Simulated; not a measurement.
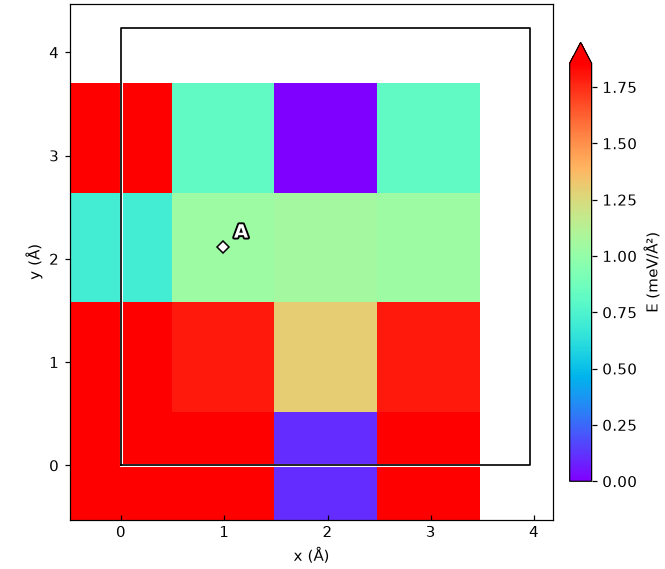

A bilayer of two GeSe sheets, the upper one turned by 180 degrees about the normal (8 atoms in the cell). The upper layer of a bilayer is slid over the lower one; relaxed at each slide: nothing; the origin of the map has Se6 above Se3; the distance between the facing planes is held at 3.41 Å. Places are given modulo a cell vector. The map is drawn in real space over the plane of the slide. Grid: 4 × 4 points; 12 points were computed and 4 follow by symmetry. Energies: meV/Å², counted from the lowest grid point. At a held distance the lowest stacking need not be the one that binds best once the distance relaxes. These are results of DFT PBE+D3(BJ), scalar-relativistic, plane waves, PAW, not measurements. Settings: cutoff 420 eV, k-mesh 7×6×1, gaussian smearing 0.05 eV, no spin polarisation.

The picture shows one coloured cell a grid point, the outline of one cell of the plane, one colour for all values above the top of the scale, the point A.

Q: Which way does the force act at A, and how strong is it?

A: A, at (1/4, 2/4) of the cell vectors, is not a stationary point. The computed force is 0.015 eV/Å in the plane, pointing up in the picture (components −0.005 and 0.014 eV/Å, for the cell of 16.78 Å², or 0.88 meV/Å² for each Å).

PAW datasets: the set soft_1.

The run behind this (8 atoms in its input) took 14 min on 2 threads of Arm Neoverse N1. The command was `dft run input.yaml --threads 2 --pin off --max-ram 6144MiB --backend cpu --events-out ev --progress --plain --runs-dir out`. The host was shared, and the program was a development build.
